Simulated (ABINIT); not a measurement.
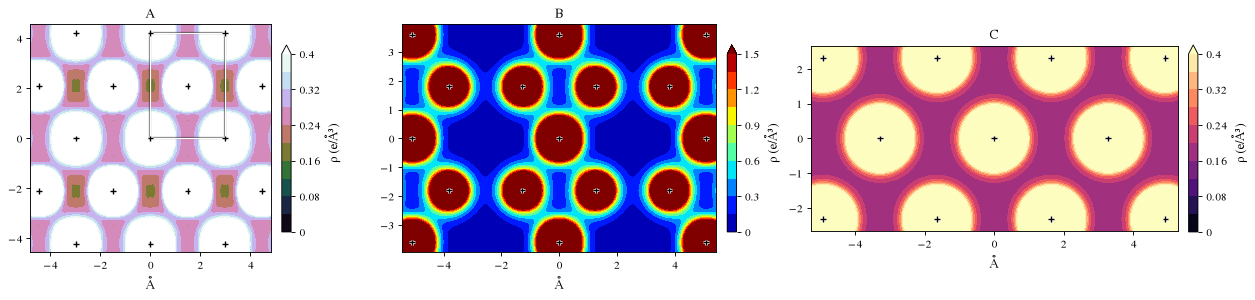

The valence electron density of 3 systems, each on a plane through atoms (crosses mark nuclei in the plane).

Theory: ABINIT, Kohn-Sham DFT of a periodic cell, PBE, JTH PAW PBE v2.0.

System 1: TiFe, the (101) plane of the conventional cell. Space group Pm-3m; computed pressure about −7 GPa in this cell; spin-polarised.

System 2: ZrO2, the (011) plane of the conventional cell. Space group Fm-3m; a structure from a database of computed crystals, not necessarily the ambient phase; computed pressure about 3 GPa in this cell.

```yaml
crystal:
  lattice:
    - [5.09015, 0.00000, 0.00000]
    - [0.00000, 5.09015, 0.00000]
    - [0.00000, 0.00000, 5.09015]
  atoms:
    - { symbol: Zr, position: [0.00000, 0.00000, 0.00000] }
    - { symbol: Zr, position: [0.50000, 0.50000, 0.00000] }
    - { symbol: Zr, position: [0.50000, 0.00000, 0.50000] }
    - { symbol: Zr, position: [0.00000, 0.50000, 0.50000] }
    - { symbol: O, position: [0.75000, 0.25000, 0.25000] }
    - { symbol: O, position: [0.25000, 0.75000, 0.25000] }
    - { symbol: O, position: [0.25000, 0.25000, 0.75000] }
    - { symbol: O, position: [0.75000, 0.75000, 0.75000] }
    - { symbol: O, position: [0.25000, 0.25000, 0.25000] }
    - { symbol: O, position: [0.75000, 0.75000, 0.25000] }
    - { symbol: O, position: [0.75000, 0.25000, 0.75000] }
    - { symbol: O, position: [0.25000, 0.75000, 0.75000] }
```

System 3: Ti, the (011̄) plane of the conventional cell. Space group Im-3m; computed pressure about −2 GPa in this cell.

Question: Match each panel to its system.

Answer: Panel A is system 1, TiFe: the plane holds Fe and Ti. Ti–Fe (2.58 Å): ρ at the midpoint is about 0.3 e/Å³. Panel B is system 2, ZrO2: the plane holds Zr and O. Zr–O (2.20 Å): ρ is about 0.53 e/Å³ halfway. Panel C is system 3, Ti: the plane holds Ti. Ti–Ti (2.84 Å): the density is about 0.19 e/Å³ at the midpoint.

Wall times: PBE single point (2 runs), 8.1 to 32 s each; PBE band structure (3 atoms), 60 s. They ran on one thread of Arm Neoverse V2. Launch command: `abinit run.abi > log 2>&1`. This isn't a like-for-like benchmark. The hosts were shared with other jobs, which can slow a run.
